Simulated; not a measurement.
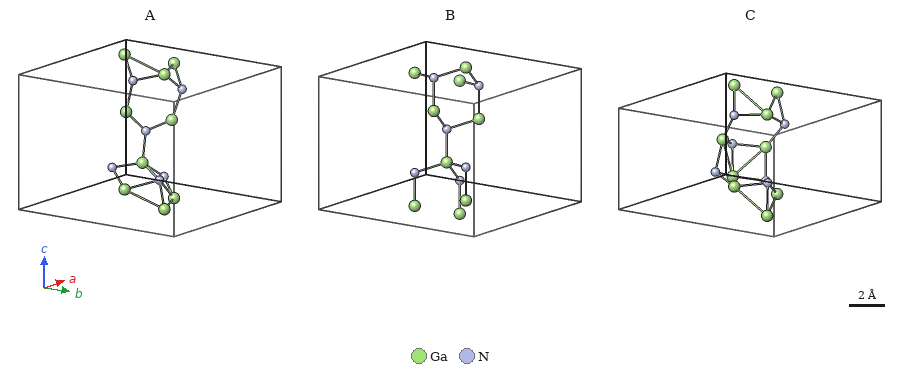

3 geometries from one relaxation of a wire of composition GaN, in shuffled order. Style: ball-and-stick. Shown: the cell of the calculation, with the vacuum cut short, from a free direction.

Case: wire along [1 1 1], 12 atoms a period.

Level of theory: DFT PBE, scalar-relativistic, plane waves, PAW. (plane-wave cutoff 420 eV; k-point mesh 1 × 1 × 4; occupations gaussian; smearing width 0.05 eV; collinear spin; cell relaxed at fixed a, b, alpha, beta, gamma; force threshold 0.02 eV/Å; at most 45 steps)

Put them in the order of the run, from the start to the converged end.

Answer. B, A, C. They are steps 0, 11, 26, at +7.357 eV per cell of the calculation, +3.170 eV per cell of the calculation relative to the last. After 23 accepted moves (26 points after the start) the energy has fallen by 7.357 eV per cell of the calculation. Largest force component: 1.6 eV/Å at the start, 0.011 eV/Å at the end. The line search rejected the trial step at point 20 of the run, counted from 0. At 2 points the geometry stayed and the basis and grid were re-selected for the new cell (energy shift of 27.8 meV per cell of the calculation at most each time). The largest moves relative to the centre of the atoms, 1.97 Å, are those of Ga atoms. By element the largest moves are Ga 1.97 Å, N 1.50 Å. Along the periodic axis the drawn cell goes c 7.878 → 6.003 Å (−23.8 %). Among the contacts that change: Ga–N 3.771 → 1.935 Å, Ga–N 1.970 → 3.562 Å, Ga–Ga 3.216 → 2.566 Å, Ga–N 1.970 → 1.864 Å. New near contacts form, among them: Ga–N (3.77 → 1.93 Å), Ga–N (3.77 → 1.94 Å). Near contacts open, among them: Ga–N (1.97 → 3.56 Å). Among the angles between lasting bonds that change: Ga–N–Ga 109.5° → 82.2°, Ga–N–Ga 109.5° → 83.0°, N–Ga–N 109.5° → 134.8°. The program noted that the starting moments weren't kept. The run may lie on a higher electronic state than the lowest, so the end point isn't shown to be the ground-state structure.

The PBE cell relaxation behind this (12 atoms in its input) took 5.2 min of wall time on 4 threads of Intel Xeon 6975P-C (Granite Rapids), with a peak memory of 2.2 GiB. The command was `dft run input.yaml --threads 4 --pin off --max-ram 11264MiB --backend cpu --events-out ev --progress --plain --runs-dir out`. The host was shared, and the program was a development build.
